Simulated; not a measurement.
TaRu: geometry relaxation (part 1 of 3)

TaRu (slab, 6 atoms in the cell), computed with DFT, PBEsol, plane waves, PAW, no spin polarisation.

The structure derives from an entry of the Crystallography Open Database. Some settings of this run were made unusual or wrong on purpose. The input holds or restrains some coordinates. Figures and captions count atoms from 1; the log counts them from 0 in places.

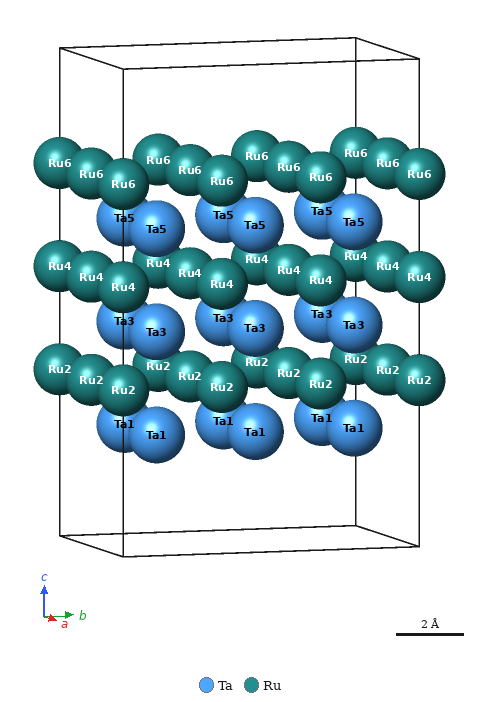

Figure 1. The structure as given in the input (spheres-only view of the 2 × 3 repeat of the cell, with the vacuum cut short, seen slightly off an axis; atoms are numbered from 1 in the order of the input).

## Outcome

| quantity | value |
| --- | --- |
| outcome | converged under the restraints of the input |
| electrons treated | 87 |
| free energy | −46866.9804 eV |
| Fermi energy | 5.627 eV |
| gap on the k-point mesh | none (metallic) |
| final volume | 244.98 Å³ |
| largest force (length of the vector) at the end, held atoms and coordinates included | 0.540 eV/Å |
| hardware | 1 thread of Intel Xeon (Granite Rapids), 32 GiB of memory available, shared host |
| wall time | 62 s |
| peak memory | 0.57 GiB |

## Remarks

The input was spoiled on purpose: relaxation steps far too long (`relax.max_displacement`). The run converged; whether the setting changed the result can't be told without a sound run beside it.

## The input
```yaml
crystal:
  lattice:
    - [3.1398067985, 0.0, 0.0]
    - [0.0, 3.1398067985, 0.0]
    - [0.0, 0.0, 24.8495169963]
  atoms:
    - { symbol: Ta, position: [0.5, 0.5, 0.3420589624] }
    - { symbol: Ru, position: [0.0, 0.0, 0.4052353774] }
    - { symbol: Ta, position: [0.5, 0.5, 0.4684117925] }
    - { symbol: Ru, position: [0.0, 0.0, 0.5315882075] }
    - { symbol: Ta, position: [0.5, 0.5, 0.5947646226] }
    - { symbol: Ru, position: [0.0, 0.0, 0.6579410376] }
basis:
  ecutwfc: 420
kpoints:
  mp_grid: { grid: [9, 9, 1] }
hamiltonian:
  xc: pbesol
scf:
  occupations: { method: gaussian, width: 0.1 }
  max_iter: 75
output:
  forces: true
  eigenvalues: true
relax:
  adjacent_minimum: "off"
  f_tol: 0.03
  max_steps: 70
  constraints: [{ sites: [0, 1, 2] }]
  max_displacement: 5.0
efield:
  axis: 3
  dipole_correction: true
  ramp_width: 0.04
```

Launch command:
```bash
dft run input.yaml --threads 1 --pin off --max-ram 2560MiB --backend cpu --events-out ev --progress --plain --runs-dir out
```

## What the program printed
```
The last accepted step is kept in [file] (removed where the run ends without a failure and the disk answers)
Engine: dft, x86_64-unknown-linux-gnu
Pseudopotentials: kind: paw
Pseudopotential: Ta, paw, valence charge 13, recommended cutoff 420 eV (normal), Ta.paw
Pseudopotential: Ru, paw, valence charge 16, recommended cutoff 420 eV (normal), Ru.paw
Functional definition: PBEsol
  exchange = pbesol_x
  correlation = pbesol_c
Crystal: 6 atoms, lattice volume = 244.976 Å³
Basis set: ecut = 420 eV, 4819 PW (Γ), exchange–correlation on 48×48×360 points (8 copies of the dense FFT grid, shifted against one another)
Bands: 53, of which v1, the nominal top of the filled ones, is band 44 counted from 1 (43 counted from 0)
Symmetry: 8 space group operations
Space group: P4mm (ITA 99), of the structure as read, at distance tolerance 6.3e-5 Å
k-points: 15 of 81
Non-local potential: Ta, projectors of the file, l = 0: 3, l = 1: 2, l = 2: 2, l = 3: 1
Non-local potential: Ru, projectors of the file, l = 0: 3, l = 1: 2, l = 2: 2, l = 3: 1
PAW form: soft (Blöchl's): semilocal exchange-correlation on the pseudo side does not see the compensation charge
PAW frozen core: Ta, regenerated for the run's functional, and the local potential with it (the file was generated under x = pbe(κ = 0.804, μ = 0.2195149727645171), c = pbe(β = 0.06672455060314922))
PAW frozen core: Ru, regenerated for the run's functional, and the local potential with it (the file was generated under x = pbe(κ = 0.804, μ = 0.2195149727645171), c = pbe(β = 0.06672455060314922))
PAW one-centre angular grid: Ta, 590 points (default); XC on 64 Gauss nodes
PAW one-centre angular grid: Ru, 590 points (default); XC on 64 Gauss nodes
Initial density: superposition of atomic densities (neutral atoms: chi_scale 0, normalization atom), corrected by the library's trained network
Initial wavefunctions: pseudopotential atomic-orbital guess
Functional: x = pbesol(κ = 0.804, μ = 0.12345679012345678), c = pbesol(β = 0.046)
SCF iter   1: F=—  HF=-46866.654805 eV  |F-HF|=—  |Δ(HF+E_count)|=         —  Δρ=1.91e-2  dr2=1.04e1  ethr=1.77e-3  p=0.040 e·Å  D=2.97e-2 V/Å  ΔV_dip=-0.74 eV  dr2_dipole=2.32e0  V_vac-E_F(+/−)=3.98/4.71 eV  ⟨swp⟩=9.1  Hψ=3745  notcnv=0
efield: sawtooth ramp at fractional position 0.9800 (placed from the atoms, in the widest stretch of the axis that holds none; the zero of the levels goes with the place), width 0.0400; the density the first Hamiltonian is built on has a dipole p = 0.040 e·Å; the dipole correction subtracts the counter field D = 2.97e-2 V/Å, which shifts the + side's vacuum level by -0.74 eV against the − side's; the planar-averaged density in the ramp window peaks in size at 2.6e-5 e/Å³
preconditioner: auto → LDOS  [metal: Δε(μ)=0.033 eV  Ē_g=4.220 eV  σ=0.100 eV  W_gap=0.18  n_scr=54 (ndim 8)  ℏωp=14.8 eV  f_vac=0.536  D(μ)=6.83/eV (n_scr^D=52)  β→1.0]
SCF iter   2: F=—  HF=-46866.666524 eV  |F-HF|=—  |Δ(HF+E_count)|=   1.17e-2  Δρ=2.31e-2  dr2=1.46e1  ethr=1.77e-3  p=0.046 e·Å  D=3.39e-2 V/Å  ΔV_dip=-0.84 eV  dr2_dipole=5.40e0  V_vac-E_F(+/−)=4.10/4.95 eV  ⟨swp⟩=2.9  Hψ=1321  notcnv=0  defer=30
SCF iter   3: F=—  HF=-46866.432616 eV  |F-HF|=—  |Δ(HF+E_count)|=   2.34e-1  Δρ=5.50e-3  dr2=9.17e-1  ethr=1.77e-3  p=0.037 e·Å  D=2.71e-2 V/Å  ΔV_dip=-0.67 eV  dr2_dipole=5.04e-1  V_vac-E_F(+/−)=4.12/4.79 eV  ⟨swp⟩=2.0  Hψ=971  notcnv=0  defer=30
SCF iter   4: F=—  HF=-46866.428139 eV  |F-HF|=—  |Δ(HF+E_count)|=   4.48e-3  Δρ=2.19e-3  dr2=4.98e-2  ethr=1.05e-3  p=0.030 e·Å  D=2.24e-2 V/Å  ΔV_dip=-0.56 eV  dr2_dipole=8.11e-3  V_vac-E_F(+/−)=4.19/4.74 eV  ⟨swp⟩=1.1  Hψ=843  notcnv=0  defer=28
SCF iter   5: F=—  HF=-46866.427920 eV  |F-HF|=—  |Δ(HF+E_count)|=   2.19e-4  Δρ=4.94e-4  dr2=2.73e-3  ethr=5.73e-5  p=0.027 e·Å  D=1.99e-2 V/Å  ΔV_dip=-0.50 eV  dr2_dipole=1.81e-3  V_vac-E_F(+/−)=4.23/4.73 eV  ⟨swp⟩=1.6  Hψ=921  notcnv=0  defer=26
SCF iter   6: F=—  HF=-46866.428136 eV  |F-HF|=—  |Δ(HF+E_count)|=   2.16e-4  Δρ=4.18e-4  dr2=6.99e-4  ethr=3.14e-6  p=0.024 e·Å  D=1.80e-2 V/Å  ΔV_dip=-0.45 eV  dr2_dipole=1.84e-4  V_vac-E_F(+/−)=4.26/4.71 eV  ⟨swp⟩=2.4  Hψ=1126  notcnv=0  defer=26
SCF iter   7: F=—  HF=-46866.428087 eV  |F-HF|=—  |Δ(HF+E_count)|=   4.94e-5  Δρ=8.86e-5  dr2=3.81e-5  ethr=8.03e-7  p=0.024 e·Å  D=1.75e-2 V/Å  ΔV_dip=-0.43 eV  dr2_dipole=8.08e-6  V_vac-E_F(+/−)=4.27/4.71 eV  ⟨swp⟩=2.0  Hψ=944  notcnv=0  defer=26
SCF iter   8: F=—  HF=-46866.428099 eV  |F-HF|=—  |Δ(HF+E_count)|=   1.18e-5  Δρ=8.54e-5  dr2=5.89e-5  ethr=2.59e-8  p=0.023 e·Å  D=1.69e-2 V/Å  ΔV_dip=-0.42 eV  dr2_dipole=5.85e-7  V_vac-E_F(+/−)=4.28/4.70 eV  ⟨swp⟩=14.0  Hψ=4154  notcnv=0
SCF iter   9: F=-46866.428068 eV  HF=-46866.428095 eV  |F-HF|=2.66e-5  |Δ(HF+E_count)|=   3.86e-6  Δρ=2.80e-5  dr2=2.14e-5  ethr=2.59e-8  p=0.022 e·Å  D=1.65e-2 V/Å  ΔV_dip=-0.41 eV  dr2_dipole=7.64e-6  V_vac-E_F(+/−)=4.29/4.70 eV  ⟨swp⟩=6.0  Hψ=3395  notcnv=0
SCF 1 converged in 9 iterations: F = -46866.428068 eV  dr2 = 2.14e-5
  greatest PAW one-centre occupation: 1.000 electrons in one spin orbital (limit 2), on the Ta atom at site 4 (counted from 0), in its partial waves of l = 0
relax step   1: F+E_penalty+E_count = -46866.42806836 eV  Δ(F+E_penalty+E_count) = +0.000e0 eV  max|allowed force component| = 2.737e0 eV/Å  Δτ_max = 0.0000 Å  (9 SCF iters, dr2 threshold 2.25e-5 eV, accepted)
Initial density: handed on by an earlier stage of this run
Initial wavefunctions: those handed on with the density
SCF iter   1: F=—  HF=-46866.258964 eV  |F-HF|=—  |Δ(HF+E_count)|=         —  Δρ=3.60e-2  dr2=7.29e0  ethr=3.10e-3  p=0.022 e·Å  D=1.65e-2 V/Å  ΔV_dip=-0.41 eV  dr2_dipole=9.67e-2  V_vac-E_F(+/−)=4.33/4.74 eV  ⟨swp⟩=7.1  Hψ=3090  notcnv=0  defer=12
efield: sawtooth ramp at fractional position 0.9800 (handed on by an earlier solve), width 0.0400; the density the first Hamiltonian is built on has a dipole p = 0.022 e·Å; the dipole correction subtracts the counter field D = 1.65e-2 V/Å, which shifts the + side's vacuum level by -0.41 eV against the − side's; the planar-averaged density in the ramp window peaks in size at 1.6e-6 e/Å³
preconditioner: auto → LDOS  [metal: Δε(μ)=0.004 eV  Ē_g=4.753 eV  σ=0.100 eV  W_gap=0.02  n_scr=54 (ndim 8)  ℏωp=14.8 eV  f_vac=0.560  D(μ)=8.78/eV (n_scr^D=72)  β→1.0]
SCF iter   2: F=—  HF=-46866.412782 eV  |F-HF|=—  |Δ(HF+E_count)|=   1.54e-1  Δρ=3.76e-2  dr2=8.80e0  ethr=3.10e-3  p=0.045 e·Å  D=3.33e-2 V/Å  ΔV_dip=-0.83 eV  dr2_dipole=1.59e0  V_vac-E_F(+/−)=3.86/4.69 eV  ⟨swp⟩=3.4  Hψ=1819  notcnv=0  defer=28
SCF iter   3: F=—  HF=-46865.592590 eV  |F-HF|=—  |Δ(HF+E_count)|=   8.20e-1  Δρ=5.39e-3  dr2=4.73e-1  ethr=3.10e-3  p=0.030 e·Å  D=2.21e-2 V/Å  ΔV_dip=-0.55 eV  dr2_dipole=1.88e-1  V_vac-E_F(+/−)=4.14/4.69 eV  ⟨swp⟩=2.7  Hψ=1402  notcnv=0  defer=28
SCF iter   4: F=—  HF=-46865.590010 eV  |F-HF|=—  |Δ(HF+E_count)|=   2.58e-3  Δρ=3.89e-3  dr2=1.40e-1  ethr=5.43e-4  p=0.025 e·Å  D=1.87e-2 V/Å  ΔV_dip=-0.47 eV  dr2_dipole=5.05e-2  V_vac-E_F(+/−)=4.21/4.67 eV  ⟨swp⟩=2.1  Hψ=1255  notcnv=0  defer=28
SCF iter   5: F=—  HF=-46865.584269 eV  |F-HF|=—  |Δ(HF+E_count)|=   5.74e-3  Δρ=9.91e-4  dr2=9.60e-3  ethr=1.61e-4  p=0.021 e·Å  D=1.58e-2 V/Å  ΔV_dip=-0.39 eV  dr2_dipole=2.85e-3  V_vac-E_F(+/−)=4.26/4.66 eV  ⟨swp⟩=2.1  Hψ=1098  notcnv=0  defer=28
SCF iter   6: F=—  HF=-46865.583966 eV  |F-HF|=—  |Δ(HF+E_count)|=   3.03e-4  Δρ=2.36e-4  dr2=1.32e-4  ethr=1.10e-5  p=0.022 e·Å  D=1.61e-2 V/Å  ΔV_dip=-0.40 eV  dr2_dipole=6.68e-7  V_vac-E_F(+/−)=4.25/4.66 eV  ⟨swp⟩=2.3  Hψ=1349  notcnv=0  defer=28
SCF iter   7: F=—  HF=-46865.584093 eV  |F-HF|=—  |Δ(HF+E_count)|=   1.27e-4  Δρ=8.59e-5  dr2=3.29e-5  ethr=1.52e-7  p=0.022 e·Å  D=1.59e-2 V/Å  ΔV_dip=-0.40 eV  dr2_dipole=4.78e-7  V_vac-E_F(+/−)=4.26/4.65 eV  ⟨swp⟩=2.9  Hψ=1355  notcnv=0  defer=28
SCF iter   8: F=-46865.584095 eV  HF=-46865.584109 eV  |F-HF|=1.45e-5  |Δ(HF+E_count)|=   1.60e-5  Δρ=4.67e-5  dr2=1.45e-5  ethr=3.78e-8  p=0.021 e·Å  D=1.58e-2 V/Å  ΔV_dip=-0.39 eV  dr2_dipole=3.24e-6  V_vac-E_F(+/−)=4.26/4.65 eV  ⟨swp⟩=15.5  Hψ=3815  notcnv=0
SCF 2 converged in 8 iterations: F = -46865.584095 eV  dr2 = 1.45e-5
  greatest PAW one-centre occupation: 1.000 electrons in one spin orbital (limit 2), on the Ru atom at site 5 (counted from 0), in its partial waves of l = 0
relax step   2: F+E_penalty+E_count = -46865.58409453 eV  Δ(F+E_penalty+E_count) = +8.440e-1 eV  max|allowed force component| = 6.661e0 eV/Å  Δτ_max = 0.6382 Å  (8 SCF iters, dr2 threshold 1.00e-4 eV, rejected (line search))
SCF iter   1: F=—  HF=-46867.147462 eV  |F-HF|=—  |Δ(HF+E_count)|=         —  Δρ=1.94e-2  dr2=2.78e0  ethr=3.10e-3  p=0.021 e·Å  D=1.58e-2 V/Å  ΔV_dip=-0.39 eV  dr2_dipole=5.90e-3  V_vac-E_F(+/−)=4.23/4.62 eV  ⟨swp⟩=6.0  Hψ=2140  notcnv=0  defer=15
efield: sawtooth ramp at fractional position 0.9800 (handed on by an earlier solve), width 0.0400; the density the first Hamiltonian is built on has a dipole p = 0.021 e·Å; the dipole correction subtracts the counter field D = 1.58e-2 V/Å, which shifts the + side's vacuum level by -0.39 eV against the − side's; the planar-averaged density in the ramp window peaks in size at 1.8e-6 e/Å³
preconditioner: auto → LDOS  [metal: Δε(μ)=0.015 eV  Ē_g=4.512 eV  σ=0.100 eV  W_gap=0.08  n_scr=54 (ndim 8)  ℏωp=14.8 eV  f_vac=0.547  D(μ)=8.24/eV (n_scr^D=62)  β→1.0]
SCF iter   2: F=—  HF=-46867.720306 eV  |F-HF|=—  |Δ(HF+E_count)|=   5.73e-1  Δρ=3.67e-2  dr2=1.12e1  ethr=3.10e-3  p=0.014 e·Å  D=1.07e-2 V/Å  ΔV_dip=-0.27 eV  dr2_dipole=1.08e0  V_vac-E_F(+/−)=4.40/4.67 eV  ⟨swp⟩=3.7  Hψ=1453  notcnv=0  defer=33  recentre
SCF iter   3: F=—  HF=-46866.984937 eV  |F-HF|=—  |Δ(HF+E_count)|=   7.35e-1  Δρ=1.00e-2  dr2=7.77e-1  ethr=3.10e-3  p=0.021 e·Å  D=1.54e-2 V/Å  ΔV_dip=-0.38 eV  dr2_dipole=3.41e-4  V_vac-E_F(+/−)=4.27/4.65 eV  ⟨swp⟩=3.5  Hψ=1429  notcnv=0  defer=27
SCF iter   4: F=—  HF=-46866.922959 eV  |F-HF|=—  |Δ(HF+E_count)|=   6.20e-2  Δρ=1.43e-3  dr2=3.23e-2  ethr=8.94e-4  p=0.021 e·Å  D=1.57e-2 V/Å  ΔV_dip=-0.39 eV  dr2_dipole=1.07e-2  V_vac-E_F(+/−)=4.28/4.68 eV  ⟨swp⟩=2.2  Hψ=1165  notcnv=0  defer=28
SCF iter   5: F=—  HF=-46866.920583 eV  |F-HF|=—  |Δ(HF+E_count)|=   2.38e-3  Δρ=5.90e-4  dr2=6.03e-3  ethr=3.71e-5  p=0.022 e·Å  D=1.60e-2 V/Å  ΔV_dip=-0.40 eV  dr2_dipole=2.59e-3  V_vac-E_F(+/−)=4.28/4.68 eV  ⟨swp⟩=2.0  Hψ=1029  notcnv=0  defer=28
SCF iter   6: F=—  HF=-46866.920832 eV  |F-HF|=—  |Δ(HF+E_count)|=   2.50e-4  Δρ=4.31e-4  dr2=1.15e-3  ethr=6.93e-6  p=0.023 e·Å  D=1.68e-2 V/Å  ΔV_dip=-0.42 eV  dr2_dipole=1.08e-4  V_vac-E_F(+/−)=4.26/4.67 eV  ⟨swp⟩=1.8  Hψ=874  notcnv=0  defer=28
SCF iter   7: F=—  HF=-46866.920783 eV  |F-HF|=—  |Δ(HF+E_count)|=   4.96e-5  Δρ=1.07e-4  dr2=4.44e-5  ethr=1.32e-6  p=0.023 e·Å  D=1.69e-2 V/Å  ΔV_dip=-0.42 eV  dr2_dipole=1.44e-6  V_vac-E_F(+/−)=4.25/4.67 eV  ⟨swp⟩=2.1  Hψ=1071  notcnv=0  defer=28
SCF iter   8: F=—  HF=-46866.920904 eV  |F-HF|=—  |Δ(HF+E_count)|=   1.21e-4  Δρ=3.78e-5  dr2=8.42e-6  ethr=5.11e-8  p=0.023 e·Å  D=1.70e-2 V/Å  ΔV_dip=-0.42 eV  dr2_dipole=7.00e-7  V_vac-E_F(+/−)=4.25/4.67 eV  ⟨swp⟩=2.1  Hψ=1278  notcnv=0  defer=29
SCF iter   9: F=—  HF=-46866.920907 eV  |F-HF|=—  |Δ(HF+E_count)|=   2.73e-6  Δρ=1.52e-5  dr2=1.83e-6  ethr=9.68e-9  p=0.023 e·Å  D=1.70e-2 V/Å  ΔV_dip=-0.42 eV  dr2_dipole=1.12e-7  V_vac-E_F(+/−)=4.25/4.67 eV  ⟨swp⟩=1.7  Hψ=872  notcnv=0  defer=30
SCF iter  10: F=-46866.920907 eV  HF=-46866.920907 eV  |F-HF|=7.52e-9  |Δ(HF+E_count)|=   5.80e-7  Δρ=3.38e-6  dr2=5.47e-8  ethr=1.15e-10  p=0.023 e·Å  D=1.71e-2 V/Å  ΔV_dip=-0.42 eV  dr2_dipole=4.54e-11  V_vac-E_F(+/−)=4.25/4.67 eV  ⟨swp⟩=14.2  Hψ=4335  notcnv=0
SCF 3 converged in 10 iterations: F = -46866.920907 eV  dr2 = 5.47e-8
relax step   3: F+E_penalty+E_count = -46866.92090717 eV  Δ(F+E_penalty+E_count) = -4.928e-1 eV  max|allowed force component| = 1.251e0 eV/Å  Δτ_max = 0.3104 Å  (10 SCF iters, accepted)
SCF iter   1: F=—  HF=-46866.987387 eV  |F-HF|=—  |Δ(HF+E_count)|=         —  Δρ=4.92e-3  dr2=7.63e-2  ethr=2.30e-3  p=0.023 e·Å  D=1.71e-2 V/Å  ΔV_dip=-0.42 eV  dr2_dipole=4.73e-3  V_vac-E_F(+/−)=4.25/4.67 eV  ⟨swp⟩=3.8  Hψ=1446  notcnv=0  defer=31
efield: sawtooth ramp at fractional position 0.9800 (handed on by an earlier solve), width 0.0400; the density the first Hamiltonian is built on has a dipole p = 0.023 e·Å; the dipole correction subtracts the counter field D = 1.71e-2 V/Å, which shifts the + side's vacuum level by -0.42 eV against the − side's; the planar-averaged density in the ramp window peaks in size at 3.0e-6 e/Å³
preconditioner: auto → LDOS  [metal: Δε(μ)=0.017 eV  Ē_g=4.445 eV  σ=0.100 eV  W_gap=0.10  n_scr=54 (ndim 8)  ℏωp=14.8 eV  f_vac=0.546  D(μ)=9.15/eV (n_scr^D=72)  β→1.0]
SCF iter   2: F=—  HF=-46866.984085 eV  |F-HF|=—  |Δ(HF+E_count)|=   3.30e-3  Δρ=2.58e-3  dr2=5.44e-2  ethr=8.77e-5  p=0.023 e·Å  D=1.67e-2 V/Å  ΔV_dip=-0.41 eV  dr2_dipole=1.96e-3  V_vac-E_F(+/−)=4.26/4.68 eV  ⟨swp⟩=2.5  Hψ=1305  notcnv=0  defer=28
SCF iter   3: F=—  HF=-46866.979798 eV  |F-HF|=—  |Δ(HF+E_count)|=   4.29e-3  Δρ=1.56e-3  dr2=1.64e-2  ethr=6.26e-5  p=0.023 e·Å  D=1.74e-2 V/Å  ΔV_dip=-0.43 eV  dr2_dipole=1.05e-3  V_vac-E_F(+/−)=4.24/4.68 eV  ⟨swp⟩=2.0  Hψ=1040  notcnv=0  defer=28
SCF iter   4: F=—  HF=-46866.978494 eV  |F-HF|=—  |Δ(HF+E_count)|=   1.30e-3  Δρ=3.19e-4  dr2=4.21e-4  ethr=1.88e-5  p=0.024 e·Å  D=1.74e-2 V/Å  ΔV_dip=-0.43 eV  dr2_dipole=1.86e-6  V_vac-E_F(+/−)=4.24/4.68 eV  ⟨swp⟩=2.1  Hψ=1047  notcnv=0  defer=28
SCF iter   5: F=—  HF=-46866.978375 eV  |F-HF|=—  |Δ(HF+E_count)|=   1.19e-4  Δρ=1.07e-4  dr2=5.11e-5  ethr=4.84e-7  p=0.023 e·Å  D=1.74e-2 V/Å  ΔV_dip=-0.43 eV  dr2_dipole=2.02e-6  V_vac-E_F(+/−)=4.24/4.68 eV  ⟨swp⟩=3.0  Hψ=1271  notcnv=0  defer=28
SCF iter   6: F=-46866.978370 eV  HF=-46866.978375 eV  |F-HF|=4.29e-6  |Δ(HF+E_count)|=   6.44e-7  Δρ=3.62e-5  dr2=9.09e-6  ethr=5.87e-8  p=0.024 e·Å  D=1.74e-2 V/Å  ΔV_dip=-0.43 eV  dr2_dipole=3.13e-8  V_vac-E_F(+/−)=4.24/4.68 eV  ⟨swp⟩=13.9  Hψ=3702  notcnv=0
SCF 4 converged in 6 iterations: F = -46866.978370 eV  dr2 = 9.09e-6
relax step   4: F+E_penalty+E_count = -46866.97837027 eV  Δ(F+E_penalty+E_count) = -5.746e-2 eV  max|allowed force component| = 1.668e-1 eV/Å  Δτ_max = 0.0554 Å  (6 SCF iters, dr2 threshold 9.79e-5 eV, accepted)
```
